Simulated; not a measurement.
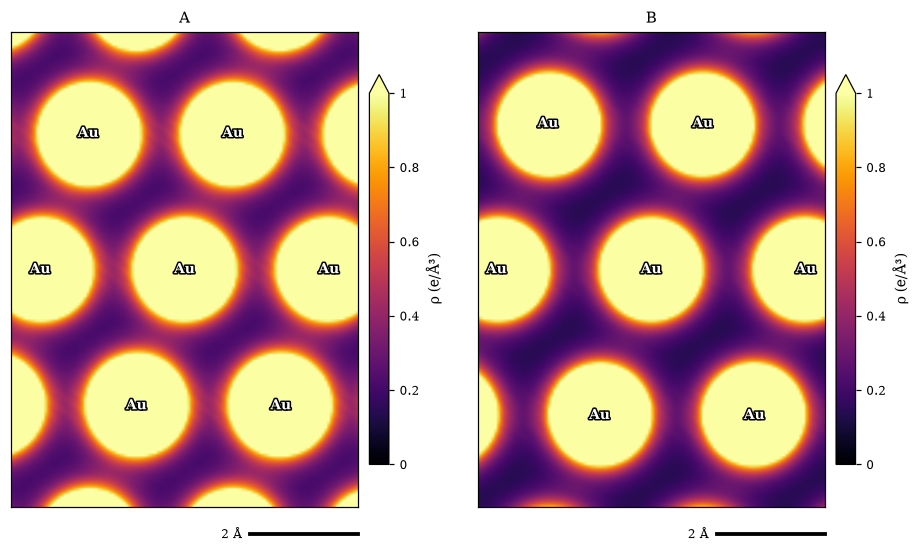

Au. The valence pseudo-density of two cells that differ in size, on the (101̄) plane of each (indices in the axes of the calculation cell), at one length scale and on one colour scale; one has 14.7 and the other 18.1 Å³ an atom.

All numbers below come from an electronic-structure code, DFT PBE, scalar-relativistic, plane waves, PAW.

In a PAW calculation such maps are meaningful between the atoms, not at the nuclei.

The larger cell:

```
CELL_PARAMETERS angstrom
-1.65473 1.65473 1.65473
1.65473 -1.65473 1.65473
1.65473 1.65473 -1.65473
ATOMIC_POSITIONS crystal
Au 0.00000 0.00000 0.00000
```

The smaller cell: a = 2.675 Å, b = 2.675 Å, c = 2.675 Å, α = 109.47°, β = 109.47°, γ = 109.47°.

**Which is the denser cell? Describe the effect of the change.**

Panel A is the smaller cell, by 19 % in volume. From the larger cell to the smaller, the shortest Au–Au contact goes from 2.87 to 2.67 Å, and the density at its midpoint from 0.28 to 0.41 e/Å³; the pressure goes from −1.0 to 50 GPa.

Of two timed runs behind this, the shorter took 12 s of wall time and the longer 13 s, on one thread of AMD EPYC 7R43 (Zen 3). Launch command: `dft run input.yaml --threads 1 --pin off --max-ram 2560MiB --backend cpu --events-out ev --progress --plain --runs-dir out`. The hosts were shared, and the program was a development build.
